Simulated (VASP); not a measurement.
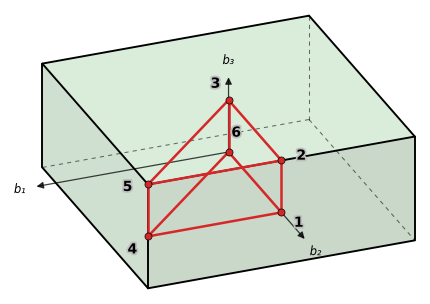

The first Brillouin zone of a primitive tetragonal lattice (tP; extended symbol tP1) is drawn with its special points numbered. Crystal: YbBi2IO4, an entry of the Crystallography Open Database, as set up for an electronic-structure calculation. The drawing is computed from the coordinates (standard cell, symmetry found to 0.002 Å).

a = 3.875 Å, b = 3.875 Å, c = 9.548 Å, α = 90.00°, β = 90.00°, γ = 90.00°.

Labels and path follow the convention of Hinuma et al. (2017), as computed by seekpath; the arrows show the directions of the reciprocal primitive vectors b₁, b₂, b₃, in which coordinates are given.

Question: Give the label and coordinates of each numbered point.

Answer:
| no. | label | coordinates |
| --- | --- | --- |
| 1 | X | (0, 1/2, 0) |
| 2 | R | (0, 1/2, 1/2) |
| 3 | Z | (0, 0, 1/2) |
| 4 | M | (1/2, 1/2, 0) |
| 5 | A | (1/2, 1/2, 1/2) |
| 6 | Γ | (0, 0, 0) |

Cost: the PBE single point behind this (8 atoms in its input) took 14 min of wall time on one MPI rank of AMD EPYC 9R45 (Zen 5). The command was `mpirun -np 1 vasp_std > vasp.out`. The host was shared with other jobs, which can slow a run.
